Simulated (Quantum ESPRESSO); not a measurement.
## A series of single points on SiO2

System: SiO2 (P4₂/mnm, 6 atoms in the cell).
Method: Kohn-Sham DFT of a periodic cell, PBEsol, GBRV 1.5 PBEsol, no spin polarisation (Quantum ESPRESSO 7.5).

The 7 runs differ only in the geometry, by an even scaling of the cell at fixed fractional positions. The structure derives from a Materials Project entry.

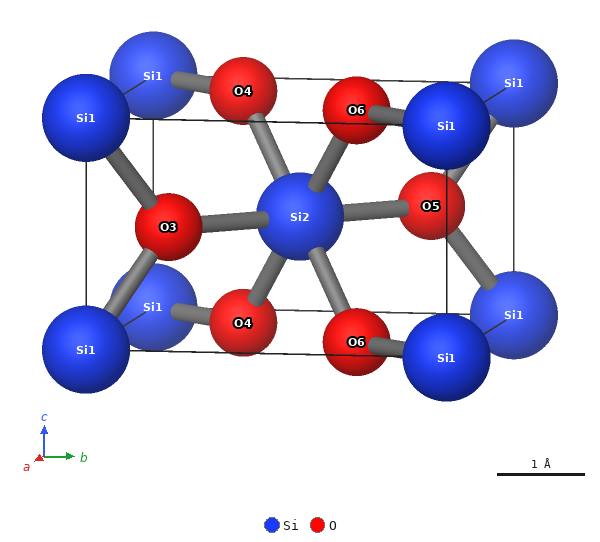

Figure 1. The structure of run 4 (ball-and-stick view of the cell of the calculation, seen slightly off an axis; atoms are numbered from 1 in the order of the input). An atom can appear more than once, as a periodic image.

## Input of run 4
```
&CONTROL
  calculation = 'scf'
  prefix = 'pwscf'
  outdir = './tmp'
  pseudo_dir = './pseudo'
  tstress = .true.
  disk_io = 'nowf'
/
&SYSTEM
  ibrav = 0
  nat = 6
  ntyp = 2
  ecutwfc = 45
  ecutrho = 360
  nbnd = 24
  occupations = 'smearing'
  smearing = 'fd'
  degauss = 0.00367493
/
&ELECTRONS
  conv_thr = 1.2d-09
  electron_maxstep = 120
  mixing_beta = 0.5
/
ATOMIC_SPECIES
Si    28.0850 si_pbesol_v1.uspp.F.UPF
O     15.9990 o_pbesol_v1.2.uspp.F.UPF
CELL_PARAMETERS angstrom
   4.2331690000    0.0000000000    0.0000000000
   0.0000000000    4.2331690000    0.0000000000
   0.0000000000    0.0000000000    2.6934950000
ATOMIC_POSITIONS crystal
Si     0.0000000000    0.0000000000    0.0000000000
Si     0.5000000000    0.5000000000    0.5000000000
O      0.8068390000    0.1931610000    0.5000000000
O      0.3068390000    0.3068390000    0.0000000000
O      0.1931610000    0.8068390000    0.5000000000
O      0.6931610000    0.6931610000    0.0000000000
K_POINTS automatic
6 6 10 0 0 0
```

Command:
```bash
OMP_NUM_THREADS=1 mpirun -n 2 pw.x -nk 2 -in pw.in > pw.out
```

Run 3 differs from it as follows:
```diff
-   4.2331690000    0.0000000000    0.0000000000
-   0.0000000000    4.2331690000    0.0000000000
-   0.0000000000    0.0000000000    2.6934950000
+   4.2047576137    0.0000000000    0.0000000000
+   0.0000000000    4.2047576137    0.0000000000
+   0.0000000000    0.0000000000    2.6754173077
```

## Results, with one run withheld

```tsv
run	volume per atom (Å³)	free energy per atom, from the lowest run given (meV)	pressure (GPa)	gap on the mesh (eV)
1	7.562	10.61	14.12	6.12
2	7.723	0.09	6.54	5.74
3	7.884	?	?	?
4	8.044	0.00	−6.39	5.02
5	8.205	9.04	−11.90	4.69
6	8.366	23.33	−16.85	4.36
7	8.527	42.34	−21.30	4.05
```

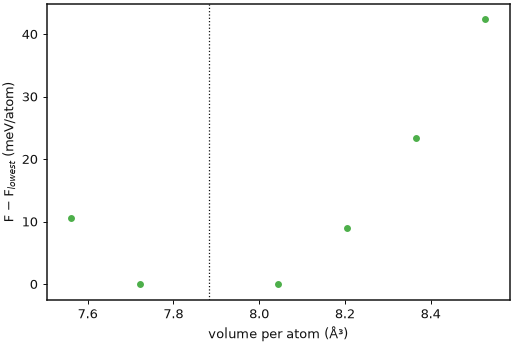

Figure 2. Free energy per atom of the runs given; the dotted line marks run 3.

Fit the runs given and predict run 3.

A cubic polynomial in V^(−2/3) (the Birch–Murnaghan form), fitted to the 6 runs given, misses them by under 0.01 meV per atom. With x = V^(−2/3) − 0.24878 Å⁻², it reads F = 0.60315 − 2039.2 x + 2.7364e+05 x² + 1.4361e+05 x³ (meV per atom). At run 3 it gives −3.19 meV per atom, and the run itself gives −3.19. The slope of the fit gives a pressure −dF/dV of −0.09 GPa there, and the run prints −0.26 GPa. The two needn't agree exactly: the fit is approximate, and the printed stress carries an error of its own. The fit has its minimum at 7.882 Å³ per atom, where V d²F/dV² gives 317 GPa. Cell shape and fractional positions are held, so this is the stiffness under even scaling; the relaxed bulk modulus wasn't computed. The gap on the mesh goes, without turning, from 6.12 eV in run 1 to 4.05 eV in run 7; run 3 has 5.37 eV. These are gaps of this functional on this mesh, which can miss the band edges; they aren't the measured gap.

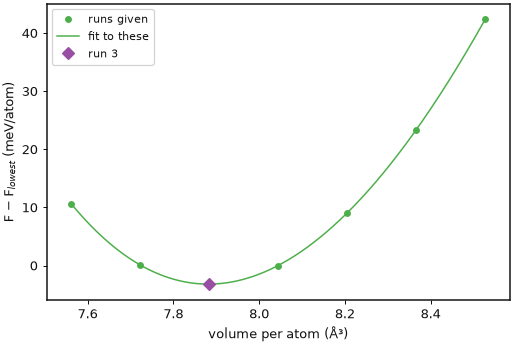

Figure 3. The fit and the withheld run.

## Some lines of the output (run 3)
```
[...]
     total energy              =    -148.37459080 Ry
     total energy              =    -148.66105972 Ry
     total energy              =    -148.67117205 Ry
     total energy              =    -148.67168809 Ry
     total energy              =    -148.67195229 Ry
     total energy              =    -148.67196544 Ry
     total energy              =    -148.67196596 Ry
     total energy              =    -148.67196607 Ry
     total energy              =    -148.67196608 Ry
     the Fermi energy is    11.3166 ev
!    total energy              =    -148.67196608 Ry
     The total energy is F=E-TS. E is the sum of the following terms:
     Computing stress (Cartesian axis) and pressure
          total   stress  (Ry/bohr**3)                   (kbar)     P=       -2.64
```

Cost: 7 timed runs behind this (PBEsol single point; inputs of 6 atoms) needed 11 to 12 s of wall time each (median 12 s), on 2 MPI ranks of AMD EPYC 9R45 (Zen 5). The hosts were shared with other jobs, which can slow a run.
